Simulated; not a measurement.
System: MoSi$_{2}$, space group I4/mmm (No. 139), 3 atoms in the primitive cell.

Space group I4/mmm (No. 139). a = 3.200 Å, b = 3.200 Å, c = 7.861 Å, α = 90.00°, β = 90.00°, γ = 90.00°
| atom | site | symmetry | x | y | z |
| --- | --- | --- | --- | --- | --- |
| Mo | 2a | 4/mmm | 0.0000 | 0.0000 | 0.0000 |
| Si | 4e | 4mm | 0.5000 | 0.5000 | 0.1670 |

Computed with an electronic-structure code: PBE, built-in PAW, no spin polarisation, no spin-orbit coupling, 12×12×12 k mesh, 420 eV cutoff, Fermi-Dirac smearing of 0.05 eV.

Predict the main features of the band structure. The path is Γ–X–Y–Σ–Γ–Z–Σ1–N–P–Y1–Z|X–P.

A metal: 2 bands cross the Fermi level along this path. Bands cross the Fermi level on Γ–X, Σ–Γ, Γ–Z, Z–Σ1 and Y1–Z, and not on X–Y, Y–Σ, Σ1–N, N–P, P–Y1 and X–P. At X the nearest levels lie 1.15 eV below and 2.31 eV above the Fermi level.

In reduced coordinates of the cell that was run, X is (0, 0, 0.5), Y is (−0.083, 0.083, 0.5), Σ is (−0.291, 0.291, 0.291), Z is (0.5, 0.5, −0.5), Σ1 is (0.291, 0.709, −0.291), N is (0, 0.5, 0), P is (0.25, 0.25, 0.25) and Y1 is (0.5, 0.5, −0.083).

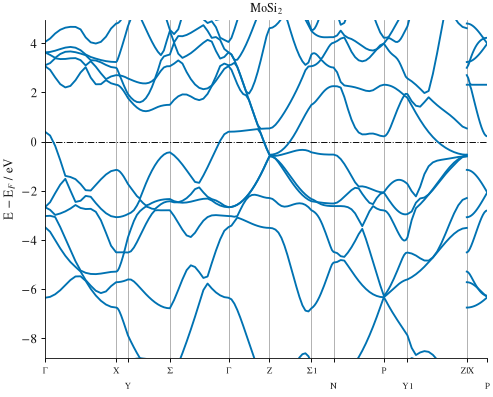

Band structure. Energies are counted from the Fermi level.

The PBE band structure behind this (3 atoms in its input) took 2.7 s of wall time on 2 threads of Intel Xeon 6975P-C (Granite Rapids), with a peak memory of 0.5 GiB. The command was `dft run input.yaml --threads 2 --pin off --max-ram 5632MiB --backend cpu --events-out ev --progress --plain --runs-dir out`. The host was shared with other jobs. The program was a development build.
